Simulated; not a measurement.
# CoO: what the fields show

```
Co O
1.0
     0.00000   -1.78417   -4.59815
     3.09027    0.00000    0.00000
     0.00000   -1.78417    2.29908
Co O
2 2
Direct
  0.99199 0.00000 0.98397
  0.49199 0.50000 0.98397
  0.52952 0.00000 0.55904
  0.02952 0.50000 0.55904
```

Space group Cm; a point of a scan over the structure, not its minimum; a cell that goes back to a database of computed crystals (as listed there, or changed since), not necessarily the ambient phase; not relaxed (largest force 0.6 eV/Å); computed pressure about 4 GPa in this cell; the SCF solution may not be the lowest one; PAW files of the earlier set (soft_1); spin-polarised.

All numbers below come from DFT PBE, scalar-relativistic, plane waves, PAW.

Core electrons are frozen (PAW), and the valence fields are smoothed inside the atomic spheres.

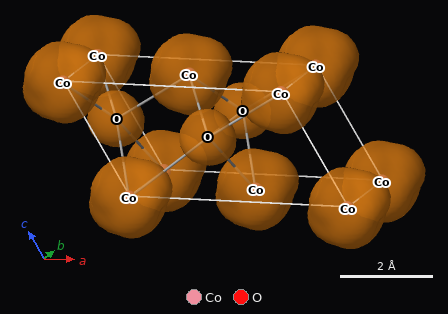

Figure 1. Isosurfaces of the magnetisation density (up minus down) at +0.1 (orange) and −0.1 e/Å³ (purple), seen at an oblique angle. Sticks mark near contacts.

Where is the spin, and how is it ordered?

The largest spin moments sit on Co: +2.4 μB (×2) in one cell of 4 atoms, with smaller moments on other sites: O (up to +0.32 μB): parallel moments (a ferromagnetic arrangement) in this solution. The cell of the calculation (2 atoms) carries 2.9 μB of net spin moment. Only one sign reaches the isovalue.

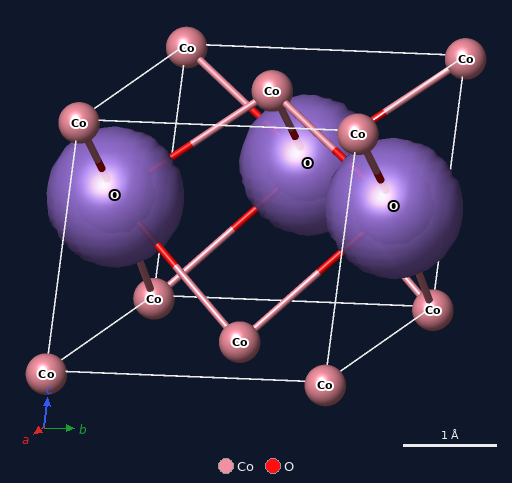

Figure 2. Isosurface of the ELF at 0.75 (purple), seen slightly off an axis. Only the valence region is drawn (cores and ρ < 0.01 e/Å³ removed). Sticks mark near contacts.

Where are the electrons localised?

The surface consists of two regions wrapped around O (the valence shell of each), counted in one cell of 4 atoms. Any copies at cell faces, edges or corners count once. Along the contacts the grid gives the following. Co–O (1.96 Å): the ELF peaks at about 0.80 in the valence shell of O, 0.6 Å from its nucleus, and is about 0.20 at the midpoint (no localised pair shows between them). Co–O (2.05 Å): the ELF peaks at about 0.80 in the valence shell of O, 0.6 Å from its nucleus, and is about 0.15 at the midpoint (no localised pair shows between them).

Timing: the PBE single point behind this (2 atoms in its input) took 4.3 min on 2 threads of Arm Neoverse N1, with a peak memory of 1.6 GiB. Command: `dft run input.yaml --threads 2 --pin off --max-ram 4096MiB --backend cpu --events-out ev --progress --plain --runs-dir out`. The host was shared, and the program was a development build.
